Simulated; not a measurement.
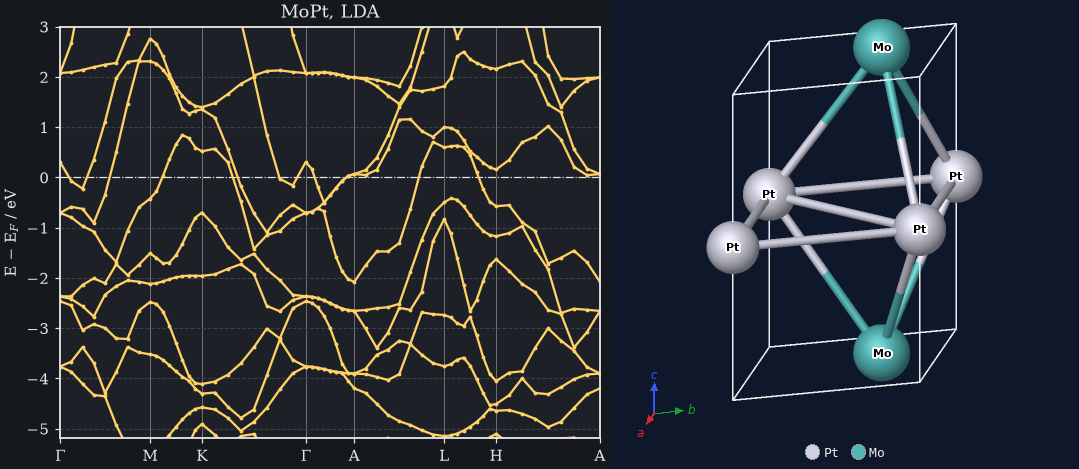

Band structure, beside the structure. Energies are counted from the Fermi level. The path runs straight from each named point to the next.

The material is MoPt, space group P-6m2, 2 atoms in the cell; a = 2.821 Å, c = 4.527 Å (hexagonal axes).

Method: LDA, all-electron LAPW, no spin polarisation, no spin-orbit coupling, 11×11×6 k mesh, Fermi-Dirac smearing of 0.05 eV.

Does this material conduct, going by its bands?

A metal: bands cross the Fermi level along this path.

Which levels at K lie nearest to the Fermi level?

At K the nearest levels lie 0.70 eV below and 0.52 eV above the Fermi level.

Spin-orbit coupling is left out, which matters for Pt. The cell is at −16 GPa in this functional. The cell comes from a database of computed structures, and whether it is the stable form of this composition wasn't checked. Bands are joined in order of energy, so crossings between the computed points show as kinks or gaps.

The LDA band structure behind this (2 atoms in its input) took 64 s of wall time on one thread of Arm Neoverse V1, with a peak memory of 0.4 GiB. The host was shared, so the time is rough. The program was a development build.
